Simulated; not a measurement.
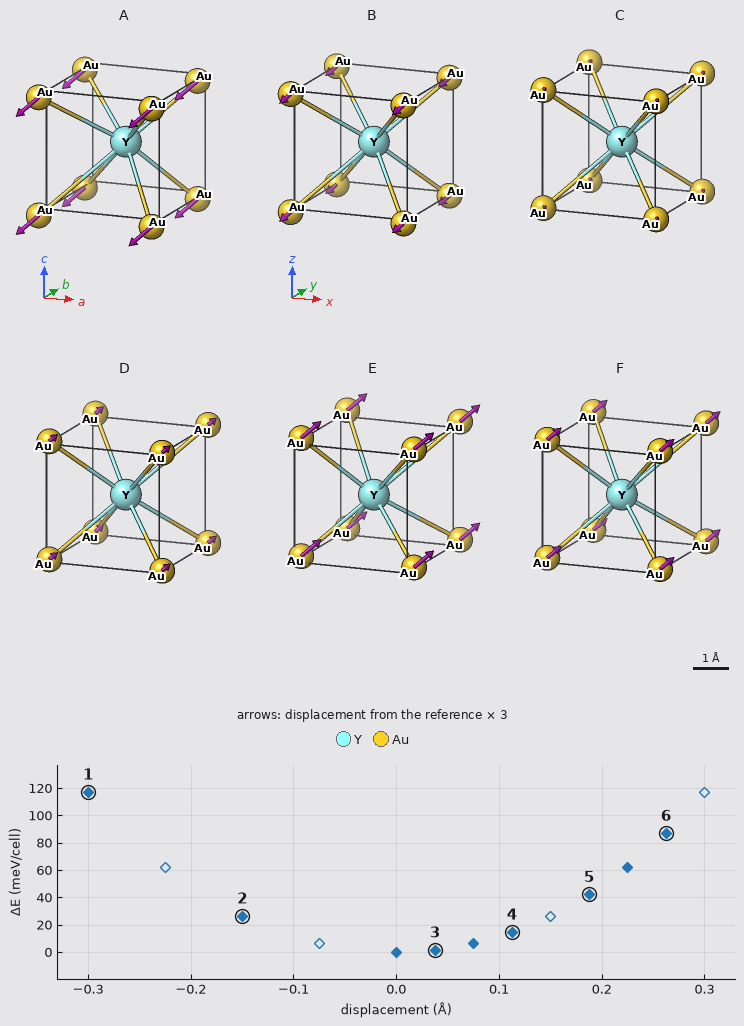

Energy scan for solid YAu (Pm-3m), in which the whole Au sublattice is shifted rigidly, along Cartesian [1 1 1], all else fixed. The frames are shuffled; the numbered points of the plot belong to them. Hollow markers are points alike by symmetry, not computed again. A ball-and-stick model of the cell of the calculation, seen slightly off an axis. Purple arrows: displacements from the reference.

Level of theory: DFT PBEsol, scalar-relativistic, plane waves, PAW. (plane-wave cutoff 420 eV; k-point mesh 14 × 14 × 14; occupations gaussian; smearing width 0.15 eV; no spin polarisation). Energies (free energies at the smearing named) are counted from the cell as listed in its source, which wasn't relaxed.

Q: Which frame belongs to which numbered point?

A: Point 1 is frame A (the displacement −0.30 Å, 117.2 meV/cell); 2 is frame B (the displacement −0.15 Å, 26.5 meV/cell); 3 is frame C (the displacement 0.0375 Å, 1.6 meV/cell); 4 is frame D (the displacement 0.1125 Å, 14.7 meV/cell); 5 is frame F (the displacement 0.1875 Å, 42.2 meV/cell); 6 is frame E (the displacement 0.2625 Å, 87.0 meV/cell). The lowest computed point lies at the displacement 0.00 Å (0.0 meV/cell). The end points stand at 117.2 meV/cell (−0.30 Å) and 117.2 meV/cell (0.30 Å). A fit over the points gives a curvature at zero of about 2.3 eV/Å² per cell. The well is symmetric. At the highest point the shortest interatomic distance is 2.78 Å, against 3.08 Å in the reference. The distortion takes the space group from Pm-3m to R3m.

Cost: 9 of the runs behind this (PBEsol single point; inputs of 2 atoms) needed 6.7 to 29 s of wall time each (median 19 s), on one thread of Arm Neoverse V1. Launch command: `dft run input.yaml --threads 1 --pin off --max-ram 2560MiB --backend cpu --events-out ev --progress --plain --runs-dir out`. The hosts were shared with other jobs. The program was a development build.
